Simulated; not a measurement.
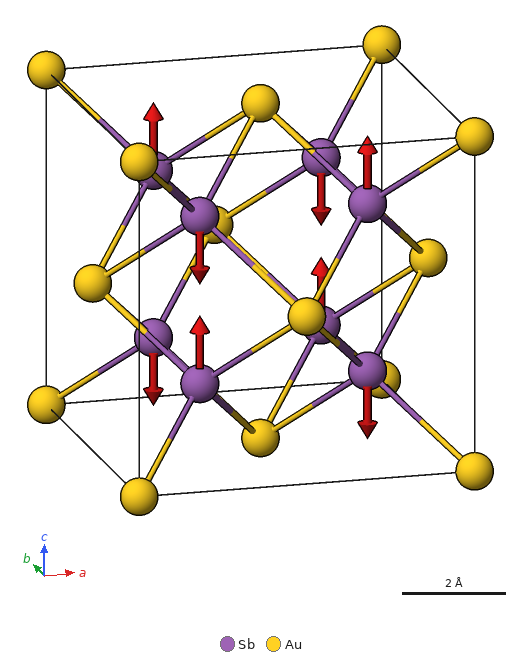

Lattice vibrations of crystalline Sb$_{2}$Au, at the zone centre. The optical levels lie at 86 (×3), 104 (×3) cm⁻¹. One mode is drawn. Displacements are drawn as red arrows; their common scale and sign are arbitrary. The picture is a ball-and-stick view of the conventional cell (4 times the calculation's cell), seen from a free direction. Lengths and directions refer to the drawn axes.

Level of theory: DFT PBEsol, scalar-relativistic, plane waves, PAW. (plane-wave cutoff 420 eV; k-point mesh 12 × 12 × 12; occupations fermi dirac; smearing width 0.15 eV; no spin polarisation)

The frequencies depend somewhat on the k-mesh and the smearing.

**To which level does it belong?**

The level at 104 cm⁻¹. This is the T₂g mode (triply degenerate; one member of the set is drawn), the highest optical level, Raman-active by symmetry. The Au atoms stay at rest; all motion is along c; atoms of one kind move against one another, with no net shift of their sublattice.

Run time: a run of the PBEsol phonon calculation behind this took 1.7 min of wall time on one thread of Arm Neoverse V2, with a peak memory of 1.4 GiB. The host was shared, so the time is rough. The program was a development build.
